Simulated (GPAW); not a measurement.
# CrB (Cmcm) in GPAW: settings compared

The runs below take CrB through band structure, with PBEsol, LDA.

Program: GPAW 26.7.0. These are calculated values, not measurements. Logs are shortened: lines on timing, memory, paths and dates and some standing lists are left out, and cuts for length are marked. The log counts tension as positive stress, the text compression.

## (1) The crystal as given

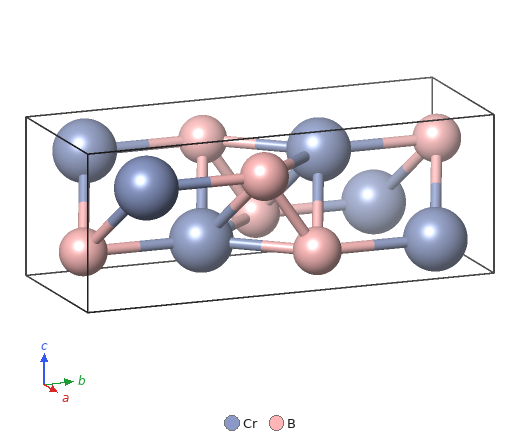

The structure, seen slightly off an axis (chromium light blue, boron pink).

## (2) Band structure, PBEsol, collinear spin, ferromagnetic start

File run.py:

```python
from ase import Atoms
from ase.dft.bandgap import bandgap
from ase.io import write
from ase.units import GPa
from gpaw import GPAW, PW, setup_paths

setup_paths.insert(0, '.')

atoms = Atoms(['Cr', 'Cr', 'B', 'B'],
              cell=[[1.4845, -3.929, 0.0],
                    [1.4845, 3.929, 0.0],
                    [0.0, 0.0, 2.932]],
              scaled_positions=[[0.1445, 0.8555, 0.25],
                                [0.8555, 0.1445, 0.75],
                                [0.435, 0.565, 0.25],
                                [0.565, 0.435, 0.75]],
              pbc=True)
atoms.set_initial_magnetic_moments([3.0, 3.0, 0.0, 0.0])

calc = GPAW(mode=PW(800),
            xc='PBEsol',
            kpts={'size': (6, 6, 6), 'gamma': True},
            occupations={'name': 'fermi-dirac', 'width': 0.05},
            nbands=23,
            convergence={'density': 1e-05, 'energy': 1e-05},
            maxiter=150,
            txt='gpaw.txt')
atoms.calc = calc
energy = atoms.get_potential_energy()
forces = atoms.get_forces()
stress = atoms.get_stress()
calc.write('gs.gpw')
write('result.traj', atoms)
print(f'Energy: {energy:.6f} eV')
print('Forces (eV/A):')
print(forces.round(4))
print('Stress (GPa):', (stress / GPa).round(3))
print('Moments:', calc.get_magnetic_moments().round(3))
print('Fermi level:', round(calc.get_fermi_level(), 4), 'eV')
print(f'Gap: {bandgap(calc)[0]:.4f} eV, direct: {bandgap(calc, direct=True)[0]:.4f} eV')

path = atoms.cell.bandpath('GXSRAZGYX1A1TY,ZT', npoints=100, eps=1e-4)
bs_calc = calc.fixed_density(kpts=path, symmetry='off', nbands=34,
                             convergence={'bands': 'CBM+6.0', 'eigenstates': 1e-6}, txt='bands.txt')
bs = bs_calc.band_structure()
bs.write('bs.json')
print(f'Gap on the path: {bandgap(bs_calc)[0]:.4f} eV')
```

Potentials or basis: PAW data sets generated in the run's folder for this functional, pw.

Command:

```sh
gpaw-setup -f PBEsol B Cr
OMP_NUM_THREADS=1 python run.py
```

gpaw.txt:

```text
__  _  _
 | _ |_)|_||  |
 |__||  | ||/\| - 26.7.0

Input parameters:
  mode=PW(ecut=800.0),
  convergence={'density': 1e-05, 'energy': 1e-05},
  kpts=MonkhorstPack(size=(6, 6, 6), gamma=True),
  maxiter=150,
  nbands=23,
  occupations=Occupations(name='fermi-dirac', width=0.05),
  xc=XC(name='PBEsol')

Diagonalizing LCAO Hamiltonian
Converting LCAO to pw mode

         B Cr
       CrB

Atoms  # Å, Bohr magnetons
|   | symbol |        x |         y |        z |    initial magnetic moments |
|---|--------|----------|-----------|----------|-----------------------------|
| 0 |     Cr | 1.484500 |  2.793519 | 0.733000 | ( 0.0000,  0.0000,  3.0000) |
| 1 |     Cr | 1.484500 | -2.793519 | 2.199000 | ( 0.0000,  0.0000,  3.0000) |
| 2 |      B | 1.484500 |  0.510770 | 0.733000 | ( 0.0000,  0.0000,  0.0000) |
| 3 |      B | 1.484500 | -0.510770 | 2.199000 | ( 0.0000,  0.0000,  0.0000) |

Unit cell  # Å
| periodic |        x |         y |        z |  lengths |     angles |
|----------|----------|-----------|----------|----------|------------|
|      yes | 1.484500 | -3.929000 | 0.000000 | 4.200093 |  90.000000 |
|      yes | 1.484500 |  3.929000 | 0.000000 | 4.200093 |  90.000000 |
|      yes | 0.000000 |  0.000000 | 2.932000 | 2.932000 | 138.603710 |

Number of symmetries: 4
Symmetry operations  # r_c * U_cc + t_c -> r_c
|   | kind |            matrix            |
|---|------|------------------------------|
| 0 |  E   |  1, 0, 0,  0, 1, 0,  0, 0, 1 |
| 1 |  C2  |  0, 1, 0,  1, 0, 0,  0, 0,-1 |
| 2 |  σ   |  0,-1, 0, -1, 0, 0,  0, 0, 1 |
| 3 |  i   | -1, 0, 0,  0,-1, 0,  0, 0,-1 |

BZ-sampling:
  Number of BZ points: 216
  Number of IBZ points: 68

  Monkhorst-Pack size: [6, 6, 6]
  Monkhorst-Pack shift: [0.08333333333333333, 0.08333333333333333, 0.08333333333333333]

K-points  # in reciprocal-cell coordinates
|     |                                coordinates |     weight |
|-----|--------------------------------------------|------------|
|   0 | (  0.00000000,   0.00000000,   0.00000000) | 0.00462963 |
|   1 | (  0.00000000,   0.00000000,   0.16666667) | 0.00925926 |
|   2 | (  0.00000000,   0.00000000,   0.33333333) | 0.00925926 |
|   3 | (  0.00000000,   0.00000000,   0.50000000) | 0.00462963 |
|   4 | (  0.16666667,  -0.16666667,  -0.33333333) | 0.00925926 |
|   5 | (  0.16666667,  -0.16666667,  -0.16666667) | 0.00925926 |
|   6 | (  0.16666667,  -0.16666667,   0.00000000) | 0.00925926 |
|   7 | (  0.16666667,  -0.16666667,   0.16666667) | 0.00925926 |
|   8 | (  0.16666667,  -0.16666667,   0.33333333) | 0.00925926 |
|   9 | (  0.16666667,  -0.16666667,   0.50000000) | 0.00925926 |
| ... |                                            |            |
|  67 | (  0.50000000,   0.50000000,   0.50000000) | 0.00462963 |

Plane wave coefficients: 1785
Cutoff: 800.0 eV

Spin-components: 2 (collinear spins)
Bands:           23
Projectors:      22
Spin-degeneracy: 1
Datatype:        complex128

Parallelization:
  kpt:    1
  domain: 1
  band:   1

Density:
  Valence electrons: 18.0
  Components: 2
  Grid points: [28 28 20]
  Charge: 0.0  # |e|

Potential:
  Grid points: [28 28 20]

species:
  Cr:
    name:    Chromium
    Z:       24.0
    valence: 6
    core:    18
    charge:  0.0  # [|e|]
    compensation charges:
      type: gauss
      rc: 0.35  # [Å]
      lmax: 2
    cutoffs:
      filter: 2.14  # [Å]
      core: 3.04  # [Å]
    projectors
    | kind |    occ | energy [eV] | rcut [Å] |
    |------|--------|-------------|----------|
    |   4s |  1.000 |      -4.015 |    1.164 |
    |   4p |  0.000 |      -0.955 |    1.217 |
    |   3d |  5.000 |      -2.928 |    1.111 |
    |    s |        |      23.196 |    1.164 |
    |    p |        |      26.257 |    1.217 |
    |    d |        |      24.283 |    1.111 |

    Using partial waves for Cr as LCAO basis

  B:
    name:    Boron
    Z:       5.0
    valence: 3
    core:    2
    charge:  0.0  # [|e|]
    compensation charges:
      type: gauss
      rc: 0.20  # [Å]
      lmax: 2
    cutoffs:
      filter: 1.14  # [Å]
      core: 1.42  # [Å]
    projectors
    | kind |    occ | energy [eV] | rcut [Å] |
    |------|--------|-------------|----------|
    |   2s |  2.000 |      -9.361 |    0.635 |
    |   2p |  1.000 |      -3.555 |    0.635 |
    |    s |        |      17.850 |    0.635 |
    |    p |        |      23.657 |    0.635 |
    |    d |        |       0.000 |    0.635 |

    Using partial waves for B as LCAO basis

Reference energy: -58437.962914  # eV

eigensolver:
  PPCG
  Converge bands: occupied
  niter=2

density mixing:
  MSR1-Mixer
  Pratt-step length: 0.05
  Maximum mixing coefficient: 0.75
  Old densities: 10
  SVD Regularization: 0.005
  Good broyden scale: 1.0
  Trust region scale: 1.0
  Backstep threshold: 4.0
  History deletion threshold: 6.0
  Fourier metric: weight=20.0, sigma=0.015

occupation numbers:
  Fermi-Dirac:
    width: 0.0500  # eV

poisson solver:
  ecut: 6400.0  # eV

xc functional:
  name: PBEsol with 2 nearest neighbor stencil

convergence criteria:
- Maximum integral of absolute [dens]ity change: 1e-05 electrons / valence electron
- Maximum [total energy] change in last 3 cyles: 1e-05 eV / valence electron
- Maximum integral of absolute [eigenst]ate change: 4e-08 eV^2 / valence electron
maximum number of iterations: 150

SCF iterations
|iter     | |      energy | eigst |  dens |  magmom |
|---------|-|-------------|-------|-------|---------|
|iter:   1| |  -36.219021 | +0.29 |       |  +5.9902|
|iter:   2| |  -35.922346 | -1.65 | -0.48 |  +5.8062|
|iter:   3| |  -35.940844 | -1.48 | -0.53 |  +4.1647|
|iter:   4| |  -36.249911 | -2.18 | -0.87 |  +2.9813|
|iter:   5| |  -36.436635 | -2.22 | -1.03 |  +1.3695|
|iter:   6| |  -36.494098 | -2.66 | -1.42 |  +0.0931|
|iter:   7| |  -36.532347 | -2.31 | -1.37 |  -0.5646|
|iter:   8| |  -36.546914 | -3.33 | -1.57 |  -0.1280|
|iter:   9| |  -36.548157 | -4.39 | -2.15 |  +0.0123|
|iter:  10| |  -36.548255 | -4.92 | -2.76 |  -0.0050|
|iter:  11| |  -36.548288c| -5.88 | -3.16 |  +0.0027|
|iter:  12| |  -36.548288c| -6.84 | -3.77 |  +0.0038|
|iter:  13| |  -36.548289c| -7.20 | -3.99 |  +0.0012|
|iter:  14| |  -36.548289c| -7.89c| -4.44 |  +0.0002|
|iter:  15| |  -36.548289c| -8.29c| -4.97 |  +0.0001|
|iter:  16| |  -36.548289c| -8.83c| -5.45c|  +0.0000|

Converged in 16 steps
Energy contributions relative to reference atoms: (reference = -58437.962914)

Energy contributions:
  Kinetic:         -26.750668
  Coulomb:          15.738115
  Zero:              0.533993
  External:          0.000000
  Xc:              -26.058132
  Entropy:          -0.023193
  Spinorbit:         0.000000
  ----------------------------
  Free energy:     -36.559886
  Extrapolated:    -36.548289

dipole moment: (0.000035, -0.000000, 0.000034)  # |e|*Ang

Total magnetic moment: (0.000000, 0.000000, 0.000031)

Local magnetic moments
|        x |        y |         z |
|----------|----------|-----------|
| 0.000000 | 0.000000 |  0.000016 |  # Cr   0
| 0.000000 | 0.000000 |  0.000016 |  # Cr   1
| 0.000000 | 0.000000 | -0.000000 |  # B    2
| 0.000000 | 0.000000 | -0.000000 |  # B    3

Fermi level: 11.746
Eigenvalues  # (at kpt = [0.000, 0.000, 0.000])
| band index |      eig [eV] | occ [0-1] |      eig [eV] | occ [0-1] |
|------------|---------------|-----------|---------------|-----------|
|          0 |        -1.349 |     1.000 |        -1.349 |     1.000 |
|        ... |               |           |               |           |
|          2 |         7.933 |     1.000 |         7.933 |     1.000 |
|          3 |         8.257 |     1.000 |         8.257 |     1.000 |
|          4 |         8.472 |     1.000 |         8.472 |     1.000 |
|          5 |         8.676 |     1.000 |         8.676 |     1.000 |
|          6 |        10.009 |     1.000 |        10.009 |     1.000 |
|          7 |        10.979 |     1.000 |        10.979 |     1.000 |
[... 8 lines left out ...]
|         16 |        20.365 |     0.000 |        20.365 |     0.000 |
|         17 |        20.658 |     0.000 |        20.658 |     0.000 |
|        ... |               |           |               |           |
|         22 |        23.728 |     0.000 |        23.729 |     0.000 |

No gap
No difference between direct/indirect transitions

Forces  # eV/Ang
|       x |        y |        z |
|---------|----------|----------|
| 0.00000 | -0.06451 | -0.00000 |  # Cr   0
| 0.00000 |  0.06451 |  0.00000 |  # Cr   1
| 0.00000 | -0.03272 |  0.00000 |  # B    2
| 0.00000 |  0.03272 | -0.00000 |  # B    3

Stress tensor  # eV/Ang^3
|        x |         y |         z |
|----------|-----------|-----------|
| 0.092531 |  0.000000 |  0.000000 |
| 0.000000 |  0.067849 | -0.000000 |
| 0.000000 | -0.000000 |  0.074123 |

# Writing to gs.gpw (mode='')
```

Wall time 4.5 min (1 thread of Arm Neoverse V2, shared host); peak memory 0.56 GiB.

Results:

- Free energy: -36.5599 eV
- Pressure: -12.5 GPa
- Largest force: 0.065 eV/Å
- Band gap along the path: none (metal or under the smearing width)
- Net moment: 0.00 μB per cell

Forces on the atoms (eV/Å):
```
Cr   0.000 -0.065  0.000
Cr   0.000  0.065  0.000
B    0.000 -0.033  0.000
B    0.000  0.033  0.000
```

Levels at the corners of the path, in eV from the Fermi level:
Spin up:
```
point  band 6  band 7  band 8  band 9  band 10  band 11  band 12  band 13
    Γ   -3.07   -1.74   -0.77   -0.26    -0.11     0.34     0.59     1.13
    X   -2.77   -1.55   -1.40   -0.73    -0.41     0.71     0.89     1.03
    S   -2.91   -1.94   -1.43   -0.31    -0.15     0.68     0.82     0.98
    R   -4.01   -2.30   -2.30    0.84     0.84     1.05     1.05     3.04
    A   -3.67   -2.28   -2.28    0.68     0.68     0.92     0.92     2.74
    Z   -3.38   -2.66   -2.66    0.82     0.82     1.05     1.05     2.29
    Γ   -3.07   -1.74   -0.77   -0.26    -0.11     0.34     0.59     1.13
    Y   -3.06   -2.07   -0.61   -0.20     0.40     0.73     0.84     1.33
   X1   -2.77   -1.55   -1.40   -0.73    -0.41     0.71     0.89     1.03
   A1   -3.67   -2.28   -2.28    0.68     0.68     0.92     0.92     2.74
    T   -2.48   -1.93   -1.93   -0.64    -0.64     0.41     0.41     1.34
    Y   -3.06   -2.07   -0.61   -0.20     0.40     0.73     0.84     1.33
    Z   -3.38   -2.66   -2.66    0.82     0.82     1.05     1.05     2.29
    T   -2.48   -1.93   -1.93   -0.64    -0.64     0.41     0.41     1.34
```
Spin down:
```tsv
point	band 7	band 8	band 9	band 10	band 11	band 12
Γ	-1.74	-0.77	-0.26	-0.11	0.34	0.59
X	-1.55	-1.40	-0.73	-0.41	0.71	0.89
S	-1.94	-1.43	-0.31	-0.15	0.68	0.82
R	-2.30	-2.30	0.84	0.84	1.05	1.05
A	-2.28	-2.28	0.68	0.68	0.92	0.92
Z	-2.66	-2.66	0.82	0.82	1.05	1.05
Γ	-1.74	-0.77	-0.26	-0.11	0.34	0.59
Y	-2.07	-0.61	-0.20	0.40	0.73	0.84
X1	-1.55	-1.40	-0.73	-0.41	0.71	0.89
A1	-2.28	-2.28	0.68	0.68	0.92	0.92
T	-1.93	-1.93	-0.64	-0.64	0.41	0.41
Y	-2.07	-0.61	-0.20	0.40	0.73	0.84
Z	-2.66	-2.66	0.82	0.82	1.05	1.05
T	-1.93	-1.93	-0.64	-0.64	0.41	0.41
```

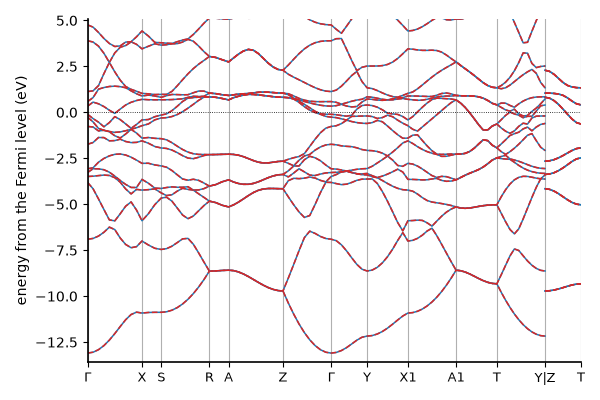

Bands along the path; spin up solid blue, spin down dashed red.

Caveat: the k mesh is coarse (spacing up to 0.38 Å⁻¹), so the values aren't converged; the starting moments collapsed, and a magnetic state may lie lower.

## (3) Band structure, LDA, collinear spin, ferromagnetic start

run.py: that of step 2 with these lines changed.

```diff
@@ -4,5 +4,3 @@
 from ase.units import GPa
-from gpaw import GPAW, PW, setup_paths
-
-setup_paths.insert(0, '.')
+from gpaw import GPAW, PW
 
@@ -20,3 +18,3 @@
 calc = GPAW(mode=PW(800),
-            xc='PBEsol',
+            xc='LDA',
             kpts={'size': (6, 6, 6), 'gamma': True},
```

Potentials or basis: the program's PAW data sets (release 1.2.1) made for this functional, pw.

Command:

```sh
OMP_NUM_THREADS=1 python run.py
```

It took 5.3 min on 1 thread of Arm Neoverse V2, shared host; peak memory 0.56 GiB.

It converged, with:

```yaml
Free_energy: -38.2419 eV
Pressure: -21.3 GPa
Largest_force: 0.099 eV/Å
Band_gap_along_the_path: none (metal or under the smearing width)
Net_moment: 0.00 μB per cell
```

Forces on the atoms (eV/Å):
```
Cr   0.000  0.048  0.000
Cr   0.000 -0.048  0.000
B    0.000 -0.099  0.000
B    0.000  0.099  0.000
```

Stress tensor (GPa, compression positive):
```
-23.66   0.00   0.00
  0.00 -19.60   0.00
  0.00   0.00 -20.74
```

Levels at the corners of the path, in eV from the Fermi level:
Spin up:
```tsv
point	band 6	band 7	band 8	band 9	band 10	band 11	band 12	band 13
Γ	-3.06	-1.73	-0.76	-0.26	-0.10	0.35	0.58	1.13
X	-2.75	-1.55	-1.39	-0.72	-0.41	0.69	0.87	1.03
S	-2.90	-1.94	-1.41	-0.30	-0.14	0.67	0.82	0.96
R	-3.98	-2.27	-2.27	0.82	0.82	1.04	1.04	3.04
A	-3.63	-2.24	-2.24	0.66	0.66	0.90	0.90	2.75
Z	-3.38	-2.63	-2.63	0.82	0.82	1.03	1.03	2.28
Γ	-3.06	-1.73	-0.76	-0.26	-0.10	0.35	0.58	1.13
Y	-3.05	-2.06	-0.60	-0.20	0.39	0.73	0.85	1.36
X1	-2.75	-1.55	-1.39	-0.72	-0.41	0.69	0.87	1.03
A1	-3.63	-2.24	-2.24	0.66	0.66	0.90	0.90	2.75
T	-2.47	-1.93	-1.93	-0.63	-0.63	0.41	0.41	1.32
Y	-3.05	-2.06	-0.60	-0.20	0.39	0.73	0.85	1.36
Z	-3.38	-2.63	-2.63	0.82	0.82	1.03	1.03	2.28
T	-2.47	-1.93	-1.93	-0.63	-0.63	0.41	0.41	1.32
```
Spin down:
```tsv
point	band 7	band 8	band 9	band 10	band 11	band 12
Γ	-1.73	-0.76	-0.26	-0.10	0.35	0.58
X	-1.55	-1.39	-0.72	-0.41	0.69	0.87
S	-1.94	-1.41	-0.30	-0.14	0.67	0.82
R	-2.27	-2.27	0.82	0.82	1.04	1.04
A	-2.24	-2.24	0.66	0.66	0.90	0.90
Z	-2.63	-2.63	0.82	0.82	1.03	1.03
Γ	-1.73	-0.76	-0.26	-0.10	0.35	0.58
Y	-2.06	-0.60	-0.20	0.39	0.73	0.85
X1	-1.55	-1.39	-0.72	-0.41	0.69	0.87
A1	-2.24	-2.24	0.66	0.66	0.90	0.90
T	-1.93	-1.93	-0.63	-0.63	0.41	0.41
Y	-2.06	-0.60	-0.20	0.39	0.73	0.85
Z	-2.63	-2.63	0.82	0.82	1.03	1.03
T	-1.93	-1.93	-0.63	-0.63	0.41	0.41
```

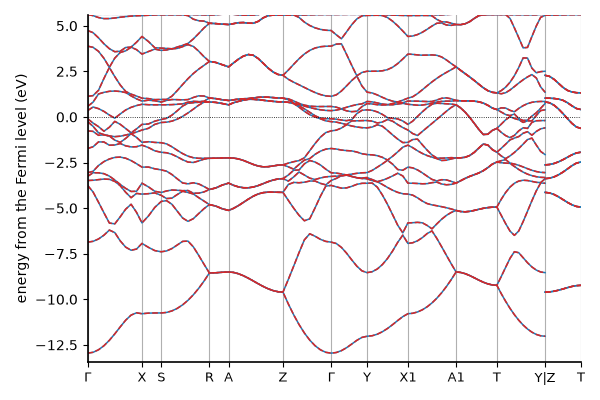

Bands along the path; spin up solid blue, spin down dashed red.

Caveat: the k mesh is coarse (spacing up to 0.38 Å⁻¹), so the values aren't converged; the starting moments collapsed, and a magnetic state may lie lower.
